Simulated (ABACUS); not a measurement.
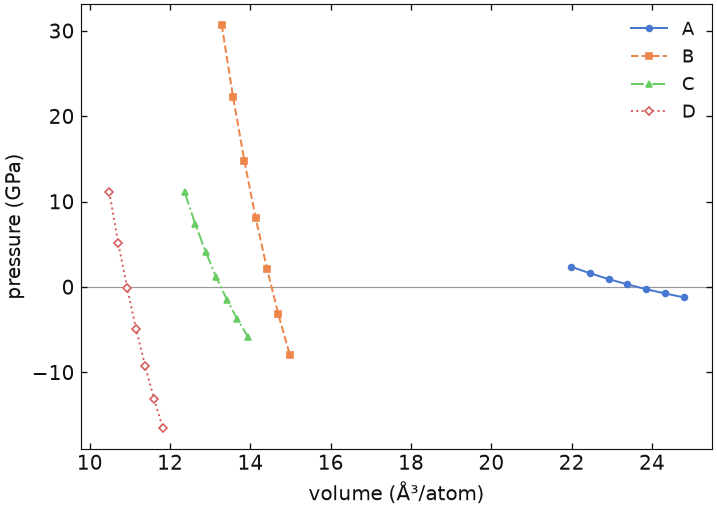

The plot gives the computed pressure against volume, with one curve for each compound, for HfO₂, Na₂S, PIr₂ and PbO₂ (all in space group Fm-3m (No. 225)). The labels are replaced by letters.

Computed with ABACUS 3.10.1: DFT in plane waves or numerical atomic orbitals with pseudopotentials, no spin polarisation; energies at scaled volumes of the given cell, shape and fractions fixed, counted from the fit's minimum, third-order Birch-Murnaghan fit. Level: PBE.

occupations Fermi–Dirac; smearing width 0.05 eV; potentials PseudoDojo NC SR 0.4.1 PBE standard.

### Which letter stands for which compound?

A: Na2S; B: PIr2; C: PbO2; D: HfO2.

Limits of the calculation: spin-orbit coupling left out, heavy elements (PbO2).

Timing: 32 timed runs behind this (PBE equation of state; inputs of 3 atoms) needed 4 s to 4.2 min of wall time each (median 7.8 s), on 4 MPI ranks of various AMD EPYC and Intel Xeon processors. The hosts were shared, so the times are rough.
